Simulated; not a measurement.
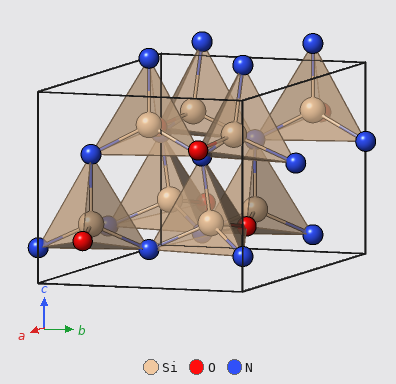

Polyhedral drawing of the structure, looking slightly off an axis. The conventional unit cell is drawn as a box. A few atoms beyond the faces are included. Cell: a = 8.80 Å, b = 5.42 Å, c = 4.78 Å, α = 90.00°, β = 90.00°, γ = 90.00°.

About the cell: it is a structure as deposited in the Crystallography Open Database, scaled to 97.1 % of the listed volume, and it is unrelaxed. It was the input of a calculation with the program.

Q: What is this?

A: Chemical formula Si2N2O. The structure has Cmc2_1 (No. 36) symmetry and a base-centred orthorhombic lattice. One cell contains 8 Si, 8 N, 4 O, 20 atoms in all. Each Si atom is coordinated by three N and one O in a distorted tetrahedral arrangement (about 1.7 Å to N, 1.6 Å to O). About every O there are two Si in a bent arrangement at about 1.6 Å. The neighbours of N are three Si in a distorted trigonal planar arrangement at about 1.7 Å. The bonds build a three-dimensional framework.

Electronic-structure method: unnamed code, DFT, PAW plane waves, PBE. Parameters: a basis cut at 420 eV, k-points about 0.23 Å⁻¹ apart, Fermi-Dirac smearing of 0.1 eV, no spin polarisation.

Q: What does the calculation say: metal or gapped?

A: An insulator at this level, with a gap of 5.48 eV on the k-mesh.

Q: Give the Bader charge of each element.

A: Si +3.20 e; N -2.37 e; O -1.66 e.

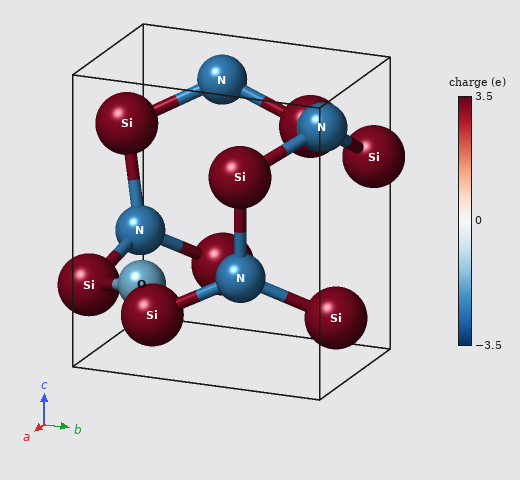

The atoms coloured by those charges. The run's cell of 10 atoms is drawn, so axes and origin can differ from the first picture.

Q: Are forces and stress small enough to call this relaxed?

A: No. The largest force is 2.03 eV/Å, on Si. The pressure is 13.0 GPa, so the cell would expand. The stress isn't hydrostatic: its largest component is 18.8 GPa in size.

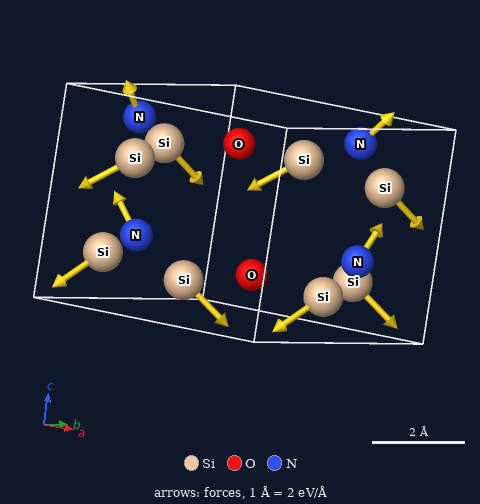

The forces as arrows. The run's cell of 10 atoms is drawn, so axes and origin can differ from the first picture.

The run behind this (10 atoms in its input) took 1.7 min (wall time) on one thread of Intel Xeon 6975P-C (Granite Rapids), with a peak memory of 0.52 GiB. Command: `dft run input.yaml --threads 1 --pin off --max-ram 2560MiB --backend cpu --events-out ev --progress --plain --runs-dir out`. The host was shared, and the program was a development build.
